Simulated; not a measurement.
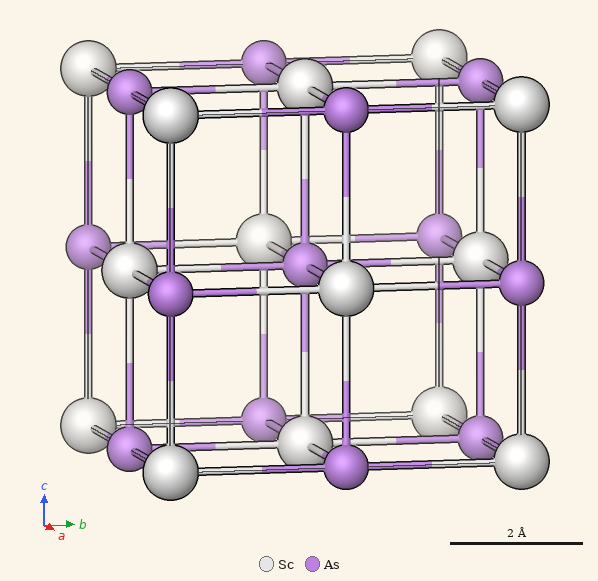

A ball-and-stick rendering, viewed slightly off an axis. The conventional unit cell is drawn as a box.

The box has a = 5.482 Å, b = 5.482 Å, c = 5.482 Å, α = 90.00°, β = 90.00°, γ = 90.00°.

What ratio of elements does the structure have?

Answer. ScAs. The cell holds 4 Sc, 4 As, counting shared atoms by their share.

What kind of lattice is this?

Answer. Face-centred cubic.

Which textbook structure type do you recognise?

Answer. Rock salt (NaCl type).

Provenance: a structure listed in the Materials Project. Earlier steps of the study may have refined or changed the cell and positions. It was set up as input for a calculation with the program.

Timing: the HISS single point behind this (2 atoms in its input) lasted 3.6 s of wall time on one thread (processor not recorded). The program was a development build.
